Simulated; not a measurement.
**Run report: Ga$_{6}$P$_{6}$H (charge −1), nudged elastic band (part 1 of 2)**

- system: Ga$_{6}$P$_{6}$H (defect cell, 13 atoms in the cell, total charge −1)
- method: DFT PBE, scalar-relativistic, plane waves, PAW, no spin polarisation

The structure derives from a Materials Project entry. It belongs to a series of runs on one base structure; here: climbing-image band for the jump of H by 3.20 A.

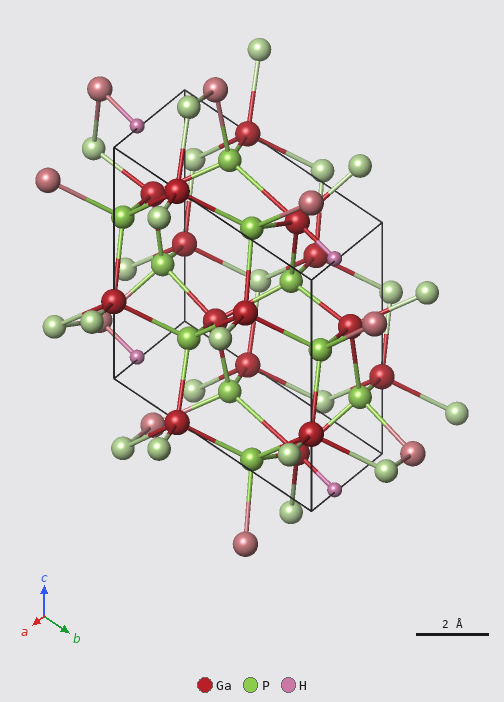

Figure 1. The input geometry (ball-and-stick view of the cell of the calculation, seen slightly off an axis; neighbours outside the cell are drawn fainter). An atom can appear more than once, as a periodic image.

**Input**
```yaml
crystal:
  lattice:
    - [0.0, 0.0, 6.3938253833]
    - [-5.8216461941, -3.3611289973, 0.0]
    - [5.8216461941, -3.3611289973, 0.0]
  atoms:
    - { symbol: Ga, position: [0.4974396521, 0.3336704969, 0.315603117] }
    - { symbol: Ga, position: [0.4974307907, 1.0180772228, 0.6844040078] }
    - { symbol: Ga, position: [0.5345606795, 0.7615419996, -7.5272e-06] }
    - { symbol: Ga, position: [1.0139688164, 0.3245627671, 1.0000021291] }
    - { symbol: Ga, position: [1.0016774001, 0.9994932664, 0.3335426638] }
    - { symbol: Ga, position: [1.0016853087, 0.6659581515, 0.6664620274] }
    - { symbol: P, position: [0.8723225999, 0.3329961697, 0.3335867527] }
    - { symbol: P, position: [0.8723133626, 0.9994132415, 0.6664248524] }
    - { symbol: P, position: [0.8875874489, 0.6578379986, -2.1291e-06] }
    - { symbol: P, position: [0.3815137304, 0.3645696026, 1.0000079759] }
    - { symbol: P, position: [0.3710960788, 1.0209589726, 0.349299775] }
    - { symbol: P, position: [0.371103452, 0.6716647418, 0.6506979272] }
    - { symbol: H, position: [0.6469019547, -0.0090324244, -4.96687e-05] }
total_charge: -1
basis:
  ecutwfc: 420
  xc_grid: 2
kpoints:
  mp_grid: { grid: [2, 3, 3], shift: [0.5, 0.0, 0.0] }
hamiltonian:
  xc: pbe
scf:
  occupations: { method: gaussian, width: 0.02 }
output:
  forces: true
neb:
  images: 5
  f_tol: 0.05
  max_iterations: 70
  order_check: false
  final_atoms:
    - { symbol: Ga, position: [0.5139688164, 0.324560638, 0.3245627671] }
    - { symbol: Ga, position: [0.5016853087, 0.999496124, 0.6659581515] }
    - { symbol: Ga, position: [0.5016774001, 0.6659506026, -0.0005067336] }
    - { symbol: Ga, position: [0.9974307907, 0.333673215, 1.0180772228] }
    - { symbol: Ga, position: [0.9974396521, 1.0180673799, 0.3336704969] }
    - { symbol: Ga, position: [1.0345606795, 0.7615495268, 0.7615419996] }
    - { symbol: P, position: [0.8815137304, 0.3645616267, 0.3645696026] }
    - { symbol: P, position: [0.871103452, 1.0209668146, 0.6716647418] }
    - { symbol: P, position: [0.8710960788, 0.6716591976, 0.0209589726] }
    - { symbol: P, position: [0.3723133626, 0.332988389, 0.9994132415] }
    - { symbol: P, position: [0.3723225999, 0.999409417, 0.3329961697] }
    - { symbol: P, position: [0.3875874489, 0.6578401278, 0.6578379986] }
    - { symbol: H, position: [0.1469019547, -0.0089827558, -0.0090324244] }
```

Launch command:
```bash
dft run input.yaml --threads 4 --pin off --max-ram 10240MiB --backend cpu --events-out ev --progress --plain --runs-dir out
```

**What the program printed**
```
Warning: neb: disabling space-group detection — the band's intermediate images generally break the endpoint symmetry, so no spatial operation reduces the k-mesh or symmetrises the density, except that a semilocal band can use its path's symmetry ahead of convergence; time reversal is kept, so that k and −k are solved as one point where they differ and the mesh holds both, and exact exchange and, on two spinor components, a DFT+U term hold to it where the run has them: on two components no moment then forms, and a state that bears one, which a typed moment (crystal.atoms[].spin; refused beside efield: under a hybrid functional) reaches, can lie lower, under hf by electronvolts; crystal.symmetry.detect: false (a key that needs symmetry detection or time reversal refuses this as the deck is read) with time_reversal: false beside it drops time reversal too
Engine: dft, aarch64-unknown-linux-gnu
Pseudopotentials: kind: paw
Pseudopotential: Ga, paw, valence charge 13, recommended cutoff 420 eV (normal), Ga.paw
Pseudopotential: P, paw, valence charge 5, recommended cutoff 420 eV (normal), P.paw
Pseudopotential: H, paw, valence charge 1, recommended cutoff 420 eV (normal), H.paw
Functional definition: PBE
  parameter kappa = 0.804
  parameter beta = 0.06672455060314922
  exchange = pbe_x(kappa = kappa, mu = beta*pi^2/3)
  correlation = pbe_c(beta = beta)
parallel-image band execution: 4 concurrent image workers
NEB image 0
Crystal: 13 atoms, lattice volume = 250.220 Å³
Basis set: ecut = 420 eV, 4929 PW (Γ), exchange–correlation on 90×90×90 points (8 copies of the dense FFT grid, shifted against one another)
Bands: 68, of which v1, the nominal top of the filled ones, is band 55 counted from 1 (54 counted from 0)
Symmetry: 1 space group operations
k-points: 9 of 18 (time reversal used)
Non-local potential: Ga, projectors of the file, l = 0: 2, l = 1: 2, l = 2: 3, l = 3: 1
Non-local potential: P, projectors of the file, l = 0: 2, l = 1: 2, l = 2: 2
Non-local potential: H, projectors of the file, l = 0: 2, l = 1: 1
PAW form: soft (Blöchl's): semilocal exchange-correlation on the pseudo side does not see the compensation charge
PAW one-centre angular grid: Ga, 590 points (default); XC on 64 Gauss nodes
PAW one-centre angular grid: P, 110 points (default); XC on 64 Gauss nodes
PAW one-centre angular grid: H, 110 points (default); XC on 64 Gauss nodes
Initial density: superposition of atomic densities (neutral atoms scaled as one to the charged cell's electrons: chi_scale 0, normalization atom), corrected by the library's trained network
Initial wavefunctions: pseudopotential atomic-orbital guess
Functional: x = pbe(κ = 0.804, μ = 0.2195149727645171), c = pbe(β = 0.06672455060314922)
SCF iter   1: F=—  HF=-27244.914577 eV  |F-HF|=—  |Δ(HF+E_count)|=         —  Δρ=3.34e-2  dr2=2.02e0  ethr=1.77e-3  ⟨swp⟩=8.9  Hψ=2765  notcnv=0  defer=4
preconditioner: auto → Resta (q_TF=auto, 2.379 Å⁻¹)  ε∞=4.7  [insulator: Δε(μ)=1.507 eV  Ē_g=12.885 eV  σ=0.020 eV  W_gap=1.00  n_scr=70 (ndim 8)  ℏωp=24.6 eV  f_vac=0.023  D(μ)=0.00/eV (n_scr^D=0)  ε∞_Penn≈4.7]
SCF iter   2: F=—  HF=-27244.175522 eV  |F-HF|=—  |Δ(HF+E_count)|=   7.39e-1  Δρ=7.42e-3  dr2=1.58e-1  ethr=1.77e-3  ⟨swp⟩=2.0  Hψ=1258  notcnv=0  defer=65
SCF iter   3: F=—  HF=-27244.051856 eV  |F-HF|=—  |Δ(HF+E_count)|=   1.24e-1  Δρ=5.13e-3  dr2=7.21e-2  ethr=1.43e-4  ⟨swp⟩=3.0  Hψ=1146  notcnv=0  defer=65
SCF iter   4: F=—  HF=-27244.032598 eV  |F-HF|=—  |Δ(HF+E_count)|=   1.93e-2  Δρ=1.30e-3  dr2=3.70e-3  ethr=6.55e-5  ⟨swp⟩=2.9  Hψ=1114  notcnv=0  defer=65
SCF iter   5: F=—  HF=-27244.037040 eV  |F-HF|=—  |Δ(HF+E_count)|=   4.44e-3  Δρ=2.81e-4  dr2=2.30e-4  ethr=3.37e-6  ⟨swp⟩=2.0  Hψ=1094  notcnv=0  defer=65
SCF iter   6: F=—  HF=-27244.037092 eV  |F-HF|=—  |Δ(HF+E_count)|=   5.23e-5  Δρ=1.04e-4  dr2=4.10e-5  ethr=2.09e-7  ⟨swp⟩=2.0  Hψ=909  notcnv=0  defer=65
SCF iter   7: F=—  HF=-27244.037078 eV  |F-HF|=—  |Δ(HF+E_count)|=   1.45e-5  Δρ=6.44e-5  dr2=1.09e-5  ethr=3.73e-8  ⟨swp⟩=2.0  Hψ=1103  notcnv=0  defer=65
SCF iter   8: F=—  HF=-27244.037081 eV  |F-HF|=—  |Δ(HF+E_count)|=   3.11e-6  Δρ=2.26e-5  dr2=1.48e-6  ethr=9.92e-9  ⟨swp⟩=2.0  Hψ=1042  notcnv=0  defer=65
SCF iter   9: F=—  HF=-27244.037082 eV  |F-HF|=—  |Δ(HF+E_count)|=   9.15e-7  Δρ=6.62e-6  dr2=1.28e-7  ethr=1.35e-9  ⟨swp⟩=2.0  Hψ=1042  notcnv=0  defer=65
SCF iter  10: F=-27244.037082 eV  HF=-27244.037082 eV  |F-HF|=5.72e-9  |Δ(HF+E_count)|=   3.11e-7  Δρ=1.46e-6  dr2=1.11e-8  ethr=9.09e-11  ⟨swp⟩=5.0  Hψ=1945  notcnv=0
SCF 1 converged in 10 iterations: F = -27244.037082 eV  dr2 = 1.11e-8
  greatest PAW one-centre occupation: 0.995 electrons in one spin orbital (limit 2), on the Ga atom at site 2 (counted from 0), in its partial waves of l = 2
NSCF: frozen V_eff on 9 k-points
NEB image 6
SCF iter   1: F=—  HF=-27244.914820 eV  |F-HF|=—  |Δ(HF+E_count)|=         —  Δρ=3.34e-2  dr2=2.02e0  ethr=1.77e-3  ⟨swp⟩=8.8  Hψ=2775  notcnv=0  defer=2
SCF iter   2: F=—  HF=-27244.175596 eV  |F-HF|=—  |Δ(HF+E_count)|=   7.39e-1  Δρ=7.42e-3  dr2=1.58e-1  ethr=1.77e-3  ⟨swp⟩=2.1  Hψ=1259  notcnv=0  defer=65
SCF iter   3: F=—  HF=-27244.051887 eV  |F-HF|=—  |Δ(HF+E_count)|=   1.24e-1  Δρ=5.13e-3  dr2=7.21e-2  ethr=1.43e-4  ⟨swp⟩=3.0  Hψ=1146  notcnv=0  defer=65
SCF iter   4: F=—  HF=-27244.032588 eV  |F-HF|=—  |Δ(HF+E_count)|=   1.93e-2  Δρ=1.30e-3  dr2=3.71e-3  ethr=6.56e-5  ⟨swp⟩=2.9  Hψ=1114  notcnv=0  defer=65
SCF iter   5: F=—  HF=-27244.037025 eV  |F-HF|=—  |Δ(HF+E_count)|=   4.44e-3  Δρ=2.82e-4  dr2=2.31e-4  ethr=3.37e-6  ⟨swp⟩=2.0  Hψ=1094  notcnv=0  defer=65
SCF iter   6: F=—  HF=-27244.037080 eV  |F-HF|=—  |Δ(HF+E_count)|=   5.48e-5  Δρ=1.03e-4  dr2=4.06e-5  ethr=2.10e-7  ⟨swp⟩=2.0  Hψ=901  notcnv=0  defer=65
SCF iter   7: F=—  HF=-27244.037078 eV  |F-HF|=—  |Δ(HF+E_count)|=   2.12e-6  Δρ=6.43e-5  dr2=1.09e-5  ethr=3.69e-8  ⟨swp⟩=2.0  Hψ=1103  notcnv=0  defer=65
SCF iter   8: F=—  HF=-27244.037081 eV  |F-HF|=—  |Δ(HF+E_count)|=   2.84e-6  Δρ=2.27e-5  dr2=1.48e-6  ethr=9.88e-9  ⟨swp⟩=2.0  Hψ=1042  notcnv=0  defer=65
SCF iter   9: F=—  HF=-27244.037082 eV  |F-HF|=—  |Δ(HF+E_count)|=   8.27e-7  Δρ=6.70e-6  dr2=1.30e-7  ethr=1.35e-9  ⟨swp⟩=2.0  Hψ=1042  notcnv=0  defer=65
SCF iter  10: F=-27244.037082 eV  HF=-27244.037082 eV  |F-HF|=5.17e-9  |Δ(HF+E_count)|=   3.18e-7  Δρ=1.47e-6  dr2=1.10e-8  ethr=9.09e-11  ⟨swp⟩=5.0  Hψ=1939  notcnv=0
SCF 2 converged in 10 iterations: F = -27244.037082 eV  dr2 = 1.10e-8
[... from here on the iterations of each SCF are left out, up to the last one ...]
NSCF: frozen V_eff on 9 k-points
NEB end point (image 0): max|allowed force component| = 8.055e-3 eV/Å (the criterion of neb.relax_end_points is 1.000e-2)
NEB end point (image 6): max|allowed force component| = 9.375e-3 eV/Å (the criterion of neb.relax_end_points is 1.000e-2)
NEB image 1
preconditioner: auto → Resta (q_TF=auto, 2.379 Å⁻¹)  ε∞=4.7  [insulator: Δε(μ)=1.305 eV  Ē_g=12.882 eV  σ=0.020 eV  W_gap=1.00  n_scr=70 (ndim 8)  ℏωp=24.6 eV  f_vac=0.023  D(μ)=0.00/eV (n_scr^D=0)  ε∞_Penn≈4.7]
SCF 3 converged in 10 iterations: F = -27243.729842 eV  dr2 = 1.86e-8
NEB image 2
preconditioner: auto → Resta (q_TF=auto, 2.379 Å⁻¹)  ε∞=4.7  [insulator: Δε(μ)=0.638 eV  Ē_g=12.851 eV  σ=0.020 eV  W_gap=1.00  n_scr=70 (ndim 8)  ℏωp=24.6 eV  f_vac=0.022  D(μ)=0.00/eV (n_scr^D=0)  ε∞_Penn≈4.7]
SCF 4 converged in 10 iterations: F = -27243.000914 eV  dr2 = 3.19e-8
NEB image 3
preconditioner: auto → Resta (q_TF=auto, 2.379 Å⁻¹)  ε∞=4.7  [insulator: Δε(μ)=0.364 eV  Ē_g=12.817 eV  σ=0.020 eV  W_gap=1.00  n_scr=70 (ndim 8)  ℏωp=24.6 eV  f_vac=0.021  D(μ)=0.00/eV (n_scr^D=0)  ε∞_Penn≈4.7]
SCF 5 converged in 11 iterations: F = -27242.524283 eV  dr2 = 1.42e-8
NEB image 4
preconditioner: auto → Resta (q_TF=auto, 2.379 Å⁻¹)  ε∞=4.7  [insulator: Δε(μ)=0.898 eV  Ē_g=12.822 eV  σ=0.020 eV  W_gap=1.00  n_scr=70 (ndim 8)  ℏωp=24.6 eV  f_vac=0.022  D(μ)=0.00/eV (n_scr^D=0)  ε∞_Penn≈4.7]
SCF 6 converged in 10 iterations: F = -27242.924742 eV  dr2 = 4.07e-8
NEB image 5
preconditioner: auto → Resta (q_TF=auto, 2.379 Å⁻¹)  ε∞=4.7  [insulator: Δε(μ)=1.377 eV  Ē_g=12.856 eV  σ=0.020 eV  W_gap=1.00  n_scr=70 (ndim 8)  ℏωp=24.6 eV  f_vac=0.023  D(μ)=0.00/eV (n_scr^D=0)  ε∞_Penn≈4.7]
SCF 7 converged in 10 iterations: F = -27243.616666 eV  dr2 = 2.20e-8
NEB iter   1: max|band force component| = 1.182e0 eV/Å  barrier→ = 1.5128 eV  barrier← = 1.5128 eV  Δτ_max = 0.1672 Å  (71 SCF iters)
NEB image 1
Initial density: handed on by an earlier stage of this run
Initial wavefunctions: those handed on with the density
preconditioner: auto → Resta (q_TF=auto, 2.379 Å⁻¹)  ε∞=4.2  [insulator: Δε(μ)=1.087 eV  Ē_g=13.804 eV  σ=0.020 eV  W_gap=1.00  n_scr=70 (ndim 8)  ℏωp=24.6 eV  f_vac=0.019  D(μ)=0.00/eV (n_scr^D=0)  ε∞_Penn≈4.2]
SCF 8 converged in 7 iterations: F = -27243.838054 eV  dr2 = 8.23e-8
NEB image 2
preconditioner: auto → Resta (q_TF=auto, 2.379 Å⁻¹)  ε∞=4.2  [insulator: Δε(μ)=0.554 eV  Ē_g=13.767 eV  σ=0.020 eV  W_gap=1.00  n_scr=70 (ndim 8)  ℏωp=24.6 eV  f_vac=0.018  D(μ)=0.00/eV (n_scr^D=0)  ε∞_Penn≈4.2]
SCF 9 converged in 8 iterations: F = -27243.337060 eV  dr2 = 1.06e-8
NEB image 3
preconditioner: auto → Resta (q_TF=auto, 2.379 Å⁻¹)  ε∞=4.2  [insulator: Δε(μ)=0.367 eV  Ē_g=13.739 eV  σ=0.020 eV  W_gap=1.00  n_scr=70 (ndim 8)  ℏωp=24.6 eV  f_vac=0.015  D(μ)=0.00/eV (n_scr^D=0)  ε∞_Penn≈4.2]
SCF 10 converged in 8 iterations: F = -27242.945418 eV  dr2 = 1.90e-8
NEB image 4
preconditioner: auto → Resta (q_TF=auto, 2.379 Å⁻¹)  ε∞=4.2  [insulator: Δε(μ)=0.637 eV  Ē_g=13.767 eV  σ=0.020 eV  W_gap=1.00  n_scr=70 (ndim 8)  ℏωp=24.6 eV  f_vac=0.017  D(μ)=0.00/eV (n_scr^D=0)  ε∞_Penn≈4.2]
SCF 11 converged in 7 iterations: F = -27243.158003 eV  dr2 = 7.94e-8
NEB image 5
preconditioner: auto → Resta (q_TF=auto, 2.379 Å⁻¹)  ε∞=4.2  [insulator: Δε(μ)=1.177 eV  Ē_g=13.802 eV  σ=0.020 eV  W_gap=1.00  n_scr=70 (ndim 8)  ℏωp=24.6 eV  f_vac=0.018  D(μ)=0.00/eV (n_scr^D=0)  ε∞_Penn≈4.2]
SCF 12 converged in 7 iterations: F = -27243.651534 eV  dr2 = 4.82e-8
NEB iter   2: max|band force component| = 6.575e-1 eV/Å  barrier→ = 1.0917 eV  barrier← = 1.0917 eV  Δτ_max = 0.1955 Å  (37 SCF iters)
[... from here on the SCF iterations and repeated set-up lines of each step are left out, up to the last step ...]
NEB image 1
SCF 13 converged in 7 iterations: F = -27243.859622 eV  dr2 = 1.77e-8
NEB image 2
SCF 14 converged in 7 iterations: F = -27243.393677 eV  dr2 = 7.48e-8
NEB image 3
SCF 15 converged in 8 iterations: F = -27243.005723 eV  dr2 = 1.30e-8
NEB image 4
SCF 16 converged in 7 iterations: F = -27243.250280 eV  dr2 = 7.96e-8
NEB image 5
SCF 17 converged in 7 iterations: F = -27243.641552 eV  dr2 = 4.38e-8
NEB iter   3: max|band force component| = 3.918e-1 eV/Å  barrier→ = 1.0314 eV  barrier← = 1.0314 eV  CI = image 3  Δτ_max = 0.1050 Å  (36 SCF iters)
NEB image 1
SCF 18 converged in 7 iterations: F = -27243.871677 eV  dr2 = 7.06e-9
NEB image 2
SCF 19 converged in 7 iterations: F = -27243.376374 eV  dr2 = 1.11e-8
NEB image 3
SCF 20 converged in 7 iterations: F = -27243.020925 eV  dr2 = 3.12e-8
NEB image 4
SCF 21 converged in 7 iterations: F = -27243.314923 eV  dr2 = 1.18e-8
NEB image 5
SCF 22 converged in 7 iterations: F = -27243.707136 eV  dr2 = 3.19e-8
NEB iter   4: max|band force component| = 1.857e-1 eV/Å  barrier→ = 1.0162 eV  barrier← = 1.0162 eV  CI = image 3  Δτ_max = 0.0651 Å  (35 SCF iters)
NEB image 1
SCF 23 converged in 6 iterations: F = -27243.889358 eV  dr2 = 6.96e-8
NEB image 2
SCF 24 converged in 6 iterations: F = -27243.388891 eV  dr2 = 4.91e-8
NEB image 3
SCF 25 converged in 6 iterations: F = -27243.022642 eV  dr2 = 1.39e-8
NEB image 4
SCF 26 converged in 6 iterations: F = -27243.337833 eV  dr2 = 1.35e-8
NEB image 5
SCF 27 converged in 6 iterations: F = -27243.735672 eV  dr2 = 9.67e-8
NEB iter   5: max|band force component| = 9.276e-2 eV/Å  barrier→ = 1.0144 eV  barrier← = 1.0144 eV  CI = image 3  Δτ_max = 0.0665 Å  (30 SCF iters)
NEB image 1
SCF 28 converged in 6 iterations: F = -27243.896328 eV  dr2 = 3.47e-8
NEB image 2
SCF 29 converged in 5 iterations: F = -27243.390722 eV  dr2 = 4.60e-8
NEB image 3
SCF 30 converged in 5 iterations: F = -27243.022900 eV  dr2 = 2.38e-8
NEB image 4
SCF 31 converged in 6 iterations: F = -27243.361682 eV  dr2 = 1.48e-8
NEB image 5
SCF 32 converged in 6 iterations: F = -27243.766422 eV  dr2 = 9.08e-8
NEB iter   6: max|band force component| = 5.809e-2 eV/Å  barrier→ = 1.0142 eV  barrier← = 1.0142 eV  CI = image 3  Δτ_max = 0.0352 Å  (28 SCF iters)
NEB image 1
preconditioner: auto → Resta (q_TF=auto, 2.379 Å⁻¹)  ε∞=4.2  [insulator: Δε(μ)=1.087 eV  Ē_g=13.803 eV  σ=0.020 eV  W_gap=1.00  n_scr=70 (ndim 8)  ℏωp=24.6 eV  f_vac=0.019  D(μ)=0.00/eV (n_scr^D=0)  ε∞_Penn≈4.2]
SCF 33 converged in 6 iterations: F = -27243.906297 eV  dr2 = 2.39e-8
NEB image 2
preconditioner: auto → Resta (q_TF=auto, 2.379 Å⁻¹)  ε∞=4.2  [insulator: Δε(μ)=0.622 eV  Ē_g=13.763 eV  σ=0.020 eV  W_gap=1.00  n_scr=70 (ndim 8)  ℏωp=24.6 eV  f_vac=0.018  D(μ)=0.00/eV (n_scr^D=0)  ε∞_Penn≈4.2]
SCF 34 converged in 5 iterations: F = -27243.398808 eV  dr2 = 1.29e-8
NEB image 3
preconditioner: auto → Resta (q_TF=auto, 2.379 Å⁻¹)  ε∞=4.2  [insulator: Δε(μ)=0.556 eV  Ē_g=13.745 eV  σ=0.020 eV  W_gap=1.00  n_scr=70 (ndim 8)  ℏωp=24.6 eV  f_vac=0.016  D(μ)=0.00/eV (n_scr^D=0)  ε∞_Penn≈4.2]
SCF 35 converged in 4 iterations: F = -27243.022948 eV  dr2 = 4.74e-8
NEB image 4
preconditioner: auto → Resta (q_TF=auto, 2.379 Å⁻¹)  ε∞=4.2  [insulator: Δε(μ)=0.746 eV  Ē_g=13.783 eV  σ=0.020 eV  W_gap=1.00  n_scr=70 (ndim 8)  ℏωp=24.6 eV  f_vac=0.018  D(μ)=0.00/eV (n_scr^D=0)  ε∞_Penn≈4.2]
SCF 36 converged in 5 iterations: F = -27243.374926 eV  dr2 = 4.13e-8
NEB image 5
iter 1 solved again at ethr=3.18e-6 eV; its pass at ethr=3.10e-3 eV (dr2=3.50e-3 eV) is discarded
SCF iter   1: F=—  HF=-27243.787250 eV  |F-HF|=—  |Δ(HF+E_count)|=         —  Δρ=1.32e-3  dr2=3.67e-3  ethr=3.18e-6  ⟨swp⟩=4.6  Hψ=2387  notcnv=0
preconditioner: auto → Resta (q_TF=auto, 2.379 Å⁻¹)  ε∞=4.2  [insulator: Δε(μ)=1.098 eV  Ē_g=13.806 eV  σ=0.020 eV  W_gap=1.00  n_scr=70 (ndim 8)  ℏωp=24.6 eV  f_vac=0.018  D(μ)=0.00/eV (n_scr^D=0)  ε∞_Penn≈4.2]
SCF iter   2: F=—  HF=-27243.786738 eV  |F-HF|=—  |Δ(HF+E_count)|=   5.13e-4  Δρ=7.49e-4  dr2=1.15e-3  ethr=3.18e-6  ⟨swp⟩=2.0  Hψ=621  notcnv=0
SCF iter   3: F=—  HF=-27243.786533 eV  |F-HF|=—  |Δ(HF+E_count)|=   2.04e-4  Δρ=7.35e-5  dr2=1.14e-5  ethr=1.05e-6  ⟨swp⟩=2.0  Hψ=746  notcnv=0
SCF iter   4: F=—  HF=-27243.786504 eV  |F-HF|=—  |Δ(HF+E_count)|=   2.94e-5  Δρ=3.71e-5  dr2=2.92e-6  ethr=1.04e-8  ⟨swp⟩=2.1  Hψ=1108  notcnv=0
SCF iter   5: F=—  HF=-27243.786503 eV  |F-HF|=—  |Δ(HF+E_count)|=   1.25e-6  Δρ=1.24e-5  dr2=3.96e-7  ethr=2.65e-9  ⟨swp⟩=2.0  Hψ=1107  notcnv=0
SCF iter   6: F=-27243.786503 eV  HF=-27243.786503 eV  |F-HF|=3.36e-8  |Δ(HF+E_count)|=   1.60e-7  Δρ=3.64e-6  dr2=4.15e-8  ethr=9.09e-11  ⟨swp⟩=5.0  Hψ=2262  notcnv=0
SCF 37 converged in 6 iterations: F = -27243.786503 eV  dr2 = 4.15e-8
NEB image 1
NSCF: frozen V_eff on 9 k-points
NEB image 2
NSCF: frozen V_eff on 9 k-points
NEB image 4
NSCF: frozen V_eff on 9 k-points
NEB image 5
NSCF: frozen V_eff on 9 k-points
NEB image 3
NSCF: frozen V_eff on 9 k-points
the band table was solved once a step of the walk had ended and its energy, with any forces and stress, was formed, with the checks that follow a solve (2849 applications of the Hamiltonian). They found nothing against the state; the energy, forces and stress were not computed again (output.eigenvalues in the input reference)
NEB iter   7: max|band force component| = 2.410e-2 eV/Å  barrier→ = 1.0141 eV  barrier← = 1.0141 eV  CI = image 3  Δτ_max = 0.0000 Å  (26 SCF iters)
```

Time and hardware: a run of the PBE path search behind this (13 atoms in its input) took 3 min on 4 threads of Arm Neoverse V2, with a peak memory of 1.3 GiB. The host was shared with other jobs. The program was a development build.
